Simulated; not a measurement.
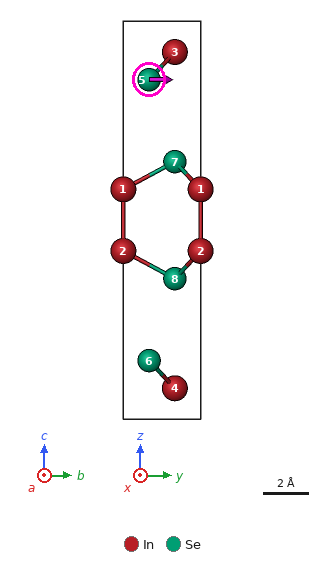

A crystal of InSe (P-6m2): Se5 (one in each cell of 8 atoms) is moved along Cartesian [0 1 0], all else fixed. The picture shows the reference cell. The purple arrows give the direction of positive displacement. The ringed atoms are those of the scanned coordinate. The picture is a ball-and-stick view of the cell of the calculation, seen along the a axis.

Theory: DFT r2SCAN, scalar-relativistic, plane waves, PAW. Settings: plane-wave cutoff 500 eV; k-point mesh 12 × 12 × 2; occupations gaussian; smearing width 0.05 eV; no spin polarisation. Energies (free energies at the smearing named) are counted from the cell as listed in its source, which wasn't relaxed.

```
CELL_PARAMETERS angstrom
4.04733 0.00000 0.00000
-2.02366 3.50509 0.00000
0.00000 0.00000 18.05206
ATOMIC_POSITIONS crystal
In 0.00000 0.00000 0.57739
In 0.00000 0.00000 0.42261
In 0.33333 0.66667 0.92261
In 0.33333 0.66667 0.07739
Se 0.66667 0.33333 0.85300
Se 0.66667 0.33333 0.14700
Se 0.33333 0.66667 0.64702
Se 0.33333 0.66667 0.35298
```

**Give the energy at each point (the displacement: −0.1000, −0.0667, −0.0333, 0.0000, 0.0167, 0.0333, 0.0500, 0.0667, 0.0833, 0.1000 Å).**

| displacement (Å) | energy change (meV/cell) |
| --- | --- |
| −0.1000 | 28.5 |
| −0.0667 | 12.3 |
| −0.0333 | 3.0 |
| 0.0000 | 0.0 |
| 0.0167 | 0.7 |
| 0.0333 | 2.8 |
| 0.0500 | 6.3 |
| 0.0667 | 11.0 |
| 0.0833 | 17.0 |
| 0.1000 | 24.1 |

The lowest computed point lies at the displacement 0.00 Å (0.0 meV/cell). At the ends of the scan the energy is 28.5 meV/cell (−0.10 Å) and 24.1 meV/cell (0.10 Å). A fit over the points gives a curvature at zero of about 5.3 eV/Å². The well is lopsided: at ±0.1000 Å the energy is 1.2 times higher on the negative side. At the highest point the shortest interatomic distance is 2.57 Å, against 2.65 Å in the reference. The distortion takes the space group from P-6m2 to Cm.

Limits of the set-up: without a dispersion correction the spacing of layers or molecules that only dispersion holds together is unreliable.

Time and hardware: 10 of the runs behind this (r2SCAN single point; inputs of 8 atoms) took 61 s to 2 min of wall time each (median 91 s), on 2 threads of Intel Xeon Platinum 8259CL (Skylake/Cascade Lake) or virtual AMD Turin (Zen 5). Launch command: `dft run input.yaml --threads 2 --pin off --max-ram 5120MiB --backend cpu --events-out ev --progress --plain --runs-dir out`. The hosts were shared, so the times are rough. The program was a development build.
